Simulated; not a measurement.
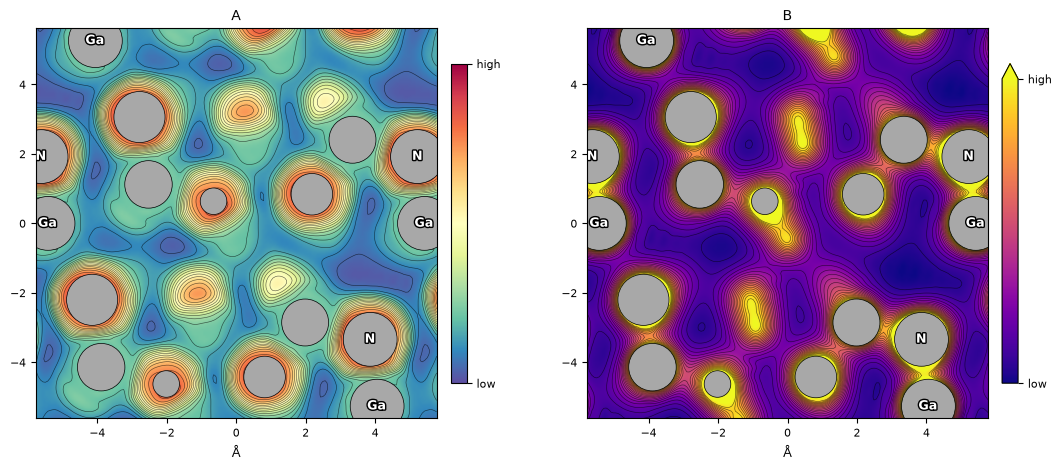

GaN: 2 fields on the (111) plane of the conventional cell, with unlabelled colour scales. Grey discs cover the atomic cores.

Space group P6₃mc; a cell that goes back to a database of computed crystals (as listed there, or changed since), not necessarily the ambient phase.

The calculation used Kohn-Sham DFT of a periodic cell, PBE with D3(BJ), built-in PAW.

### Match the panels to the quantities (electron localisation function and valence pseudo-density).

Panel A: electron localisation function. Panel B: valence pseudo-density. From the grid: Ga–N (1.94 Å): ρ is about 0.77 e/Å³ halfway; the ELF peaks at about 0.85 in the valence shell of N, 0.7 Å from its nucleus, and is about 0.50 at the midpoint.

Cost: the PBE+D3(BJ) cell relaxation behind this needed 23 s (wall time) on 4 threads of Intel Xeon Platinum 8175M (Skylake/Cascade Lake). Shared host; development build.
